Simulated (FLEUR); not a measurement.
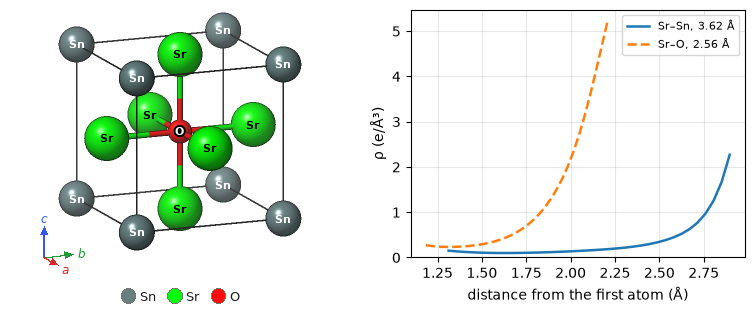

*Sr3SnO. Electron density along straight lines between neighbouring atoms. The curves leave out the atomic cores. The structure is drawn too.*

Space group Pm-3m.

Level of theory: FLEUR, Kohn-Sham DFT of a periodic cell, PBE, spin-orbit coupling, all-electron.

The calculation treats all electrons.

```
Sn Sr O
1.0
     5.12000    0.00000    0.00000
     0.00000    5.12000    0.00000
     0.00000    0.00000    5.12000
Sn Sr O
1 3 1
Direct
  0.00000 0.00000 0.00000
  0.50000 0.50000 0.00000
  0.50000 0.00000 0.50000
  0.00000 0.50000 0.50000
  0.50000 0.50000 0.50000
```

What can be read from the curves?

Sr–Sn (3.62 Å): ρ is about 0.11 e/Å³ halfway.
Sr–O (2.56 Å): the density is about 0.24 e/Å³ at the midpoint.

The PBE band structure with spin-orbit coupling behind this (5 atoms in its input) needed 8 min on one thread of Intel Xeon Platinum 8259CL (Skylake/Cascade Lake). The host was shared with other jobs.
